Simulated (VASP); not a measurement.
**Optical-spectrum calculation, with input and output: CdO₂ (part 2 of 3)**

Continued. System: CdO₂ (P-3m1, 3 atoms in the cell). Method: Kohn-Sham DFT of a periodic cell, PBEsol, VASP PAW PBE potentials, recommended, no spin polarisation (VASP 6.6.1); cutoff 520 eV, 9×9×7 k-mesh, Gaussian smearing of 0.02 eV. The structure derives from a Materials Project entry.

Geometry of the input (Å; fractional positions):
```
3.4762  0.0000  0.0000
-1.7381  3.0105  0.0000
0.0000  0.0000  4.1481
Cd 0.0000  0.0000  0.0000
O  0.3333  0.6667  0.2442
O  0.6667  0.3333  0.7558
```

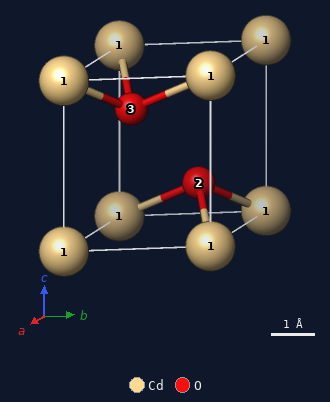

Fig. 1: The structure as given in the input (ball-and-stick view of the cell of the calculation, seen slightly off an axis; atoms are numbered from 1 in the order of the input).

## Parts of OUTCAR, continued
```
 POSITION                                       TOTAL-FORCE (eV/Angst)
 -----------------------------------------------------------------------------------
      0.00000      0.00000      0.00000        -0.000000      0.000000      0.000000
     -0.00000      2.00700      1.01304        -0.000000      0.000000     -0.176672
      1.73811      1.00350      3.13504         0.000000     -0.000000      0.176672
 -----------------------------------------------------------------------------------
    total drift:                                0.000000     -0.000000      0.000000

  FREE ENERGIE OF THE ION-ELECTRON SYSTEM (eV)
  ---------------------------------------------------
  free  energy   TOTEN  =       -11.2648877987 eV

  energy  without entropy=      -11.2640660874  energy(sigma->0) =      -11.26447694

 electrical conductivity sigma (Mega S m-1) (frequency dependency in vasprun.xml)
  --------------------------------------------------------------------------------------
       0.025      -0.000       0.000
       0.000       0.025       0.000
      -0.000       0.000       0.017

  frequency dependent IMAGINARY DIELECTRIC FUNCTION (independent particle, no local field effects) density-density
     E(ev)      X         Y         Z        XY        YZ        ZX
  --------------------------------------------------------------------------------------------------------------
     0.00000    -0.00000    -0.00000    -0.00000     0.00000     0.00000    -0.00000
     0.77521     9.36254     9.36254    20.48720    -0.00000    -0.00000     0.00000
     1.55042     8.90123     8.90123     2.21403    -0.00000     0.00000     0.00000
     2.32564     2.86690     2.86690     4.00437    -0.00000     0.00000     0.00000
     3.10085     0.27415     0.27415     0.46872    -0.00000    -0.00000    -0.00000
     3.87606     0.01005     0.01005     0.38027    -0.00000    -0.00000    -0.00000
     4.65127     0.06046     0.06046     0.00308    -0.00000     0.00000    -0.00000
     5.42649     1.33015     1.33015     0.20819    -0.00000    -0.00000     0.00000
     6.20170     0.69652     0.69652     0.13674    -0.00000     0.00000     0.00000
     6.97691     1.81421     1.81421     1.41385    -0.00000     0.00000     0.00000
     7.75212     2.53367     2.53367     0.49743    -0.00000     0.00000     0.00000
     8.52733     1.19275     1.19275     1.00582    -0.00000     0.00000     0.00000
     9.30255     4.92053     4.92053     2.70927     0.00000     0.00000     0.00000
    10.07776     2.11515     2.11515     1.91299    -0.00000     0.00000     0.00000
    10.85297     0.53512     0.53512     2.22454     0.00000     0.00000     0.00000
    11.62818     1.75243     1.75243     1.31846    -0.00000    -0.00000    -0.00000
    12.40340     1.76725     1.76725     1.77696    -0.00000     0.00000     0.00000
    13.17861     0.50365     0.50365     0.50991    -0.00000     0.00000     0.00000
    13.95382     1.98350     1.98350     1.96390    -0.00000    -0.00000     0.00000
    14.72903     1.38365     1.38365     1.74057    -0.00000     0.00000     0.00000
    15.50425     1.45823     1.45823     1.72762    -0.00000     0.00000     0.00000
    16.27946     1.46468     1.46468     2.18373    -0.00000     0.00000    -0.00000
    17.05467     1.58392     1.58392     1.77852    -0.00000     0.00000     0.00000
    17.82988     0.72420     0.72420     1.61282    -0.00000     0.00000    -0.00000
    18.60509     1.60361     1.60361     1.43096    -0.00000    -0.00000     0.00000
    19.38031     0.81544     0.81544     1.47082    -0.00000     0.00000     0.00000
    20.15552     0.60698     0.60698     1.05587    -0.00000     0.00000     0.00000
    20.93073     0.46833     0.46833     0.35084    -0.00000     0.00000     0.00000
    21.70594     0.51657     0.51657     0.42363    -0.00000     0.00000     0.00000
    22.48116     0.32500     0.32500     0.31849    -0.00000     0.00000     0.00000
    23.25637     0.72974     0.72974     0.42354    -0.00000     0.00000     0.00000
    24.03158     0.53359     0.53359     0.42476    -0.00000    -0.00000     0.00000
    24.80679     0.51492     0.51492     0.47735    -0.00000     0.00000     0.00000
    25.58200     0.47065     0.47065     0.55945    -0.00000     0.00000     0.00000
    26.35722     0.46433     0.46433     0.28095    -0.00000    -0.00000     0.00000
    27.13243     0.73297     0.73297     0.40339    -0.00000    -0.00000     0.00000
    27.90764     0.51083     0.51083     0.21139    -0.00000     0.00000     0.00000
    28.68285     0.47487     0.47487     0.34970    -0.00000     0.00000     0.00000
    29.45807     0.59012     0.59012     0.38679    -0.00000    -0.00000     0.00000
    30.23328     0.62666     0.62666     1.07835    -0.00000     0.00000     0.00000
    31.00849     0.38843     0.38843     0.45995    -0.00000    -0.00000     0.00000
    31.78370     0.35105     0.35105     0.41601    -0.00000     0.00000    -0.00000
    32.55892     0.39714     0.39714     0.49432    -0.00000     0.00000     0.00000
    33.33413     0.29524     0.29524     0.50602    -0.00000    -0.00000     0.00000
    34.10934     0.47580     0.47580     0.51045    -0.00000     0.00000     0.00000
    34.88455     0.42447     0.42447     0.42567    -0.00000     0.00000     0.00000
    35.65976     0.47461     0.47461     0.48824    -0.00000     0.00000     0.00000
    36.43498     0.37396     0.37396     0.36238     0.00000    -0.00000     0.00000
    37.21019     0.49575     0.49575     0.35670    -0.00000     0.00000     0.00000
    37.98540     0.37462     0.37462     0.44320    -0.00000     0.00000    -0.00000
    38.76061     0.48190     0.48190     0.47401     0.00000     0.00000     0.00000
    39.53583     0.57656     0.57656     0.57620    -0.00000    -0.00000     0.00000
    40.31104     0.42468     0.42468     0.40671    -0.00000    -0.00000     0.00000
    41.08625     0.31634     0.31634     0.42945    -0.00000     0.00000    -0.00000
    41.86146     0.46302     0.46302     0.62804    -0.00000     0.00000     0.00000
    42.63667     0.33423     0.33423     0.39243     0.00000    -0.00000     0.00000
    43.41189     0.30840     0.30840     0.31421    -0.00000    -0.00000     0.00000
    44.18710     0.36878     0.36878     0.46401     0.00000     0.00000     0.00000
    44.96231     0.40369     0.40369     0.24982     0.00000     0.00000     0.00000
    45.73752     0.27691     0.27691     0.18539    -0.00000     0.00000     0.00000
    46.51274     0.33861     0.33861     0.39552    -0.00000     0.00000     0.00000
    47.28795     0.21600     0.21600     0.19300    -0.00000     0.00000     0.00000
    48.06316     0.18189     0.18189     0.19365     0.00000    -0.00000     0.00000
    48.83837     0.22455     0.22455     0.16206    -0.00000     0.00000     0.00000
    49.61359     0.16275     0.16275     0.18643    -0.00000     0.00000     0.00000
    50.38880     0.16022     0.16022     0.32790     0.00000     0.00000    -0.00000
    51.16401     0.07167     0.07167     0.32165    -0.00000    -0.00000     0.00000
    51.93922     0.05109     0.05109     0.06246    -0.00000    -0.00000    -0.00000
    52.71443     0.02374     0.02374     0.05065    -0.00000     0.00000     0.00000
    53.48965     0.00844     0.00844     0.02205    -0.00000     0.00000     0.00000
    54.26486     0.01907     0.01907     0.01603    -0.00000     0.00000    -0.00000
    55.04007     0.00935     0.00935     0.02598    -0.00000    -0.00000     0.00000
    55.81528     0.00521     0.00521     0.00198    -0.00000     0.00000     0.00000
    56.59050     0.00218     0.00218     0.00900    -0.00000     0.00000     0.00000
    57.36571     0.00980     0.00980     0.01221    -0.00000     0.00000    -0.00000
    58.14092     0.00729     0.00729     0.01213     0.00000    -0.00000     0.00000
    58.91613     0.00633     0.00633     0.01591    -0.00000    -0.00000    -0.00000
    59.69134     0.00812     0.00812     0.01024    -0.00000    -0.00000    -0.00000
    60.46656     0.01483     0.01483     0.01410    -0.00000     0.00000     0.00000
    61.24177     0.00981     0.00981     0.00595    -0.00000     0.00000     0.00000
    62.01698     0.00707     0.00707     0.00292    -0.00000     0.00000     0.00000
    62.79219     0.00007     0.00007     0.00079    -0.00000     0.00000     0.00000
    63.56741     0.00000     0.00000     0.00083    -0.00000     0.00000     0.00000
    64.34262     0.00000     0.00000     0.00065    -0.00000     0.00000     0.00000
    65.11783     0.00000     0.00000     0.00000    -0.00000     0.00000     0.00000
    65.89304     0.00000     0.00000     0.00000    -0.00000     0.00000     0.00000
    66.66826     0.00000     0.00000     0.00000    -0.00000     0.00000     0.00000
    67.44347     0.00000     0.00000     0.00000    -0.00000     0.00000     0.00000
    68.21868     0.00000     0.00000     0.00000    -0.00000     0.00000     0.00000
    68.99389     0.00000     0.00000     0.00000    -0.00000     0.00000     0.00000
    69.76910     0.00000     0.00000     0.00000    -0.00000     0.00000     0.00000
    70.54432     0.00000     0.00000     0.00000    -0.00000     0.00000     0.00000
    71.31953     0.00000     0.00000     0.00000    -0.00000     0.00000     0.00000
    72.09474     0.00000     0.00000     0.00000    -0.00000     0.00000     0.00000
    72.86995     0.00000     0.00000     0.00000    -0.00000     0.00000     0.00000
    73.64517     0.00000     0.00000     0.00000    -0.00000     0.00000     0.00000
    74.42038     0.00000     0.00000     0.00000    -0.00000     0.00000     0.00000
    75.19559     0.00000     0.00000     0.00000    -0.00000     0.00000     0.00000
    75.97080     0.00000     0.00000     0.00000    -0.00000     0.00000     0.00000
    76.74601     0.00000     0.00000     0.00000    -0.00000     0.00000     0.00000

  frequency dependent      REAL DIELECTRIC FUNCTION (independent particle, no local field effects) density-density
     E(ev)        X           Y           Z          XY          YZ          ZX
  --------------------------------------------------------------------------------------------------------------
     0.00000   688.66899   688.66899   102.32404     0.00000     0.00000     0.00000
     0.77521   -18.48282   -18.48282   -10.94262    -0.00000     0.00000    -0.00000
     1.55042    -7.35718    -7.35718    -4.98971    -0.00000    -0.00000    -0.00000
     2.32564    -3.78137    -3.78137    -2.19565    -0.00000    -0.00000    -0.00000
     3.10085    -0.99980    -0.99980    -0.83143    -0.00000    -0.00000    -0.00000
     3.87606     1.13380     1.13380     0.83149    -0.00000    -0.00000     0.00000
     4.65127     2.19971     2.19971     1.39403    -0.00000    -0.00000    -0.00000
     5.42649     2.02869     2.02869     1.69831     0.00000    -0.00000     0.00000
     6.20170     3.40215     3.40215     2.71881    -0.00000    -0.00000     0.00000
     6.97691     1.95610     1.95610     2.48187    -0.00000    -0.00000     0.00000
     7.75212     2.21527     2.21527     1.95715    -0.00000    -0.00000    -0.00000
     8.52733     1.85201     1.85201     1.95005     0.00000    -0.00000    -0.00000
     9.30255     0.69348     0.69348     2.62094    -0.00000    -0.00000     0.00000
    10.07776     0.02493     0.02493     2.01872    -0.00000     0.00000    -0.00000
    10.85297     0.81777     0.81777     2.28955    -0.00000    -0.00000     0.00000
    11.62818     1.89144     1.89144     2.15430     0.00000     0.00000     0.00000
    12.40340     1.45163     1.45163     0.60901    -0.00000    -0.00000     0.00000
    13.17861     1.27500     1.27500     1.45473    -0.00000     0.00000     0.00000
    13.95382     0.83166     0.83166     1.49655     0.00000     0.00000     0.00000
    14.72903     1.71782     1.71782     0.59933     0.00000    -0.00000     0.00000
    15.50425     0.54295     0.54295     1.18265     0.00000     0.00000    -0.00000
    16.27946     0.62384     0.62384     1.42284    -0.00000     0.00000    -0.00000
    17.05467     0.42221     0.42221     0.56017    -0.00000     0.00000    -0.00000
    17.82988     0.45146     0.45146     0.66792     0.00000    -0.00000    -0.00000
    18.60509     0.21701     0.21701     0.48570    -0.00000     0.00000    -0.00000
    19.38031     0.48189     0.48189     0.37051    -0.00000    -0.00000    -0.00000
    20.15552     0.45459     0.45459     0.38877    -0.00000     0.00000    -0.00000
    20.93073     0.50509     0.50509    -0.06305    -0.00000    -0.00000     0.00000
    21.70594     0.60930     0.60930     0.10784    -0.00000    -0.00000     0.00000
    22.48116     0.79036     0.79036     0.38396    -0.00000    -0.00000     0.00000
    23.25637     0.71621     0.71621     0.65779    -0.00000    -0.00000     0.00000
    24.03158     0.77857     0.77857     0.93427    -0.00000    -0.00000    -0.00000
    24.80679     0.68378     0.68378     0.82184    -0.00000    -0.00000    -0.00000
    25.58200     0.72655     0.72655     0.69158     0.00000    -0.00000     0.00000
    26.35722     0.89298     0.89298     0.72967    -0.00000    -0.00000     0.00000
    27.13243     0.82337     0.82337     0.81442    -0.00000    -0.00000     0.00000
    27.90764     0.81508     0.81508     0.84817     0.00000    -0.00000    -0.00000
    28.68285     1.01055     1.01055     0.84163    -0.00000     0.00000     0.00000
    29.45807     0.69741     0.69741     1.06397     0.00000     0.00000     0.00000
    30.23328     0.68351     0.68351     0.75815     0.00000    -0.00000     0.00000
    31.00849     0.64246     0.64246     0.68941    -0.00000    -0.00000    -0.00000
    31.78370     0.60335     0.60335     0.73497     0.00000     0.00000     0.00000
    32.55892     0.68871     0.68871     0.77223     0.00000    -0.00000    -0.00000
    33.33413     0.73057     0.73057     0.81108     0.00000    -0.00000    -0.00000
    34.10934     0.73583     0.73583     0.71882    -0.00000    -0.00000     0.00000
    34.88455     0.74927     0.74927     0.79078    -0.00000     0.00000    -0.00000
    35.65976     0.75745     0.75745     0.77571    -0.00000    -0.00000     0.00000
    36.43498     0.77059     0.77059     0.80484    -0.00000    -0.00000     0.00000
    37.21019     0.68945     0.68945     0.63033     0.00000     0.00000    -0.00000
    37.98540     0.76523     0.76523     0.78090    -0.00000    -0.00000    -0.00000
    38.76061     0.72809     0.72809     0.74265    -0.00000     0.00000    -0.00000
    39.53583     0.72528     0.72528     0.73530    -0.00000    -0.00000    -0.00000
    40.31104     0.71005     0.71005     0.82866     0.00000     0.00000    -0.00000
    41.08625     0.74994     0.74994     0.70830     0.00000     0.00000     0.00000
    41.86146     0.68257     0.68257     0.68306    -0.00000     0.00000    -0.00000
    42.63667     0.70519     0.70519     0.66657     0.00000    -0.00000     0.00000
    43.41189     0.67950     0.67950     0.66638    -0.00000    -0.00000     0.00000
    44.18710     0.72145     0.72145     0.66500    -0.00000    -0.00000     0.00000
    44.96231     0.68172     0.68172     0.70954    -0.00000    -0.00000    -0.00000
    45.73752     0.58397     0.58397     0.70790     0.00000    -0.00000    -0.00000
    46.51274     0.56889     0.56889     0.64851    -0.00000    -0.00000    -0.00000
    47.28795     0.58632     0.58632     0.62086     0.00000    -0.00000    -0.00000
    48.06316     0.64572     0.64572     0.62493    -0.00000     0.00000     0.00000
    48.83837     0.62547     0.62547     0.66627    -0.00000    -0.00000    -0.00000
    49.61359     0.58739     0.58739     0.59353    -0.00000    -0.00000    -0.00000
    50.38880     0.61588     0.61588     0.61848    -0.00000    -0.00000     0.00000
    51.16401     0.60294     0.60294     0.56273    -0.00000    -0.00000    -0.00000
    51.93922     0.62717     0.62717     0.56400    -0.00000     0.00000    -0.00000
    52.71443     0.65512     0.65512     0.62907    -0.00000    -0.00000    -0.00000
    53.48965     0.69580     0.69580     0.67416    -0.00000    -0.00000    -0.00000
    54.26486     0.71808     0.71808     0.70039    -0.00000    -0.00000    -0.00000
    55.04007     0.73121     0.73121     0.71779     0.00000    -0.00000     0.00000
    55.81528     0.74822     0.74822     0.73708     0.00000    -0.00000     0.00000
    56.59050     0.76437     0.76437     0.75271    -0.00000    -0.00000    -0.00000
    57.36571     0.77790     0.77790     0.76409    -0.00000    -0.00000    -0.00000
    58.14092     0.78634     0.78634     0.78110    -0.00000    -0.00000    -0.00000
    58.91613     0.79359     0.79359     0.77984    -0.00000    -0.00000    -0.00000
    59.69134     0.79992     0.79992     0.78940    -0.00000    -0.00000    -0.00000
    60.46656     0.80130     0.80130     0.79718    -0.00000    -0.00000    -0.00000
    61.24177     0.80942     0.80942     0.80223    -0.00000    -0.00000    -0.00000
    62.01698     0.81493     0.81493     0.81246    -0.00000    -0.00000    -0.00000
    62.79219     0.82621     0.82621     0.82232    -0.00000    -0.00000    -0.00000
    63.56741     0.83329     0.83329     0.82936    -0.00000    -0.00000    -0.00000
    64.34262     0.84002     0.84002     0.83624    -0.00000    -0.00000    -0.00000
    65.11783     0.84595     0.84595     0.84235    -0.00000    -0.00000    -0.00000
    65.89304     0.85137     0.85137     0.84799    -0.00000    -0.00000    -0.00000
    66.66826     0.85638     0.85638     0.85320    -0.00000    -0.00000    -0.00000
    67.44347     0.86105     0.86105     0.85806    -0.00000    -0.00000    -0.00000
    68.21868     0.86544     0.86544     0.86262    -0.00000    -0.00000    -0.00000
    68.99389     0.86956     0.86956     0.86691    -0.00000    -0.00000    -0.00000
    69.76910     0.87346     0.87346     0.87095    -0.00000    -0.00000    -0.00000
    70.54432     0.87714     0.87714     0.87478    -0.00000    -0.00000    -0.00000
    71.31953     0.88064     0.88064     0.87841    -0.00000    -0.00000    -0.00000
    72.09474     0.88397     0.88397     0.88185    -0.00000    -0.00000    -0.00000
    72.86995     0.88713     0.88713     0.88513    -0.00000    -0.00000    -0.00000
    73.64517     0.89015     0.89015     0.88825    -0.00000    -0.00000    -0.00000
    74.42038     0.89303     0.89303     0.89123    -0.00000    -0.00000    -0.00000
    75.19559     0.89579     0.89579     0.89407    -0.00000    -0.00000    -0.00000
    75.97080     0.89843     0.89843     0.89679    -0.00000    -0.00000    -0.00000
    76.74601     0.90095     0.90095     0.89940    -0.00000    -0.00000    -0.00000
```

Command: `mpirun -np 1 vasp_std > vasp.out`.
